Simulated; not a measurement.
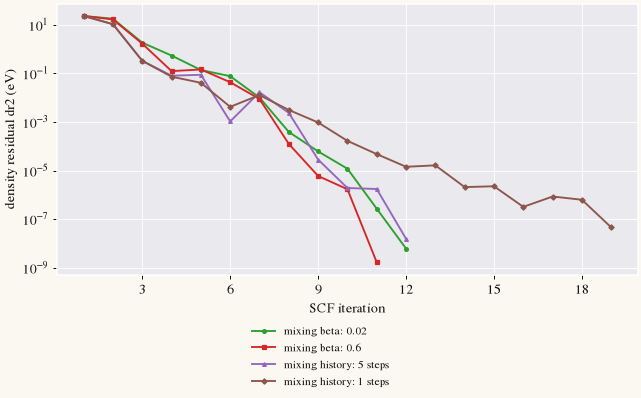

Convergence of one system under several settings.
The run: Al$_{3}$Cu (P4/mmm, 4 atoms in the cell), by the program, DFT r2SCAN, scalar-relativistic, plane waves, PAW; cutoff 500 eV, 16×16×6 k-mesh, Gaussian smearing of 0.1 eV.

Q: Which runs converged, and in how many iterations?

A: “mixing beta: 0.6” converged in 11 iterations. “mixing beta: 0.02” converged in 12 iterations. “mixing history: 5 steps” converged in 12 iterations. “mixing history: 1 steps” converged in 19 iterations.

The converged runs agree in energy within 1 meV per atom.

Cost: 4 timed runs behind this (r2SCAN single point; inputs of 4 atoms) took 39 to 58 s of wall time each, on one thread of Arm Neoverse V1. The hosts were shared, and the program was a development build.
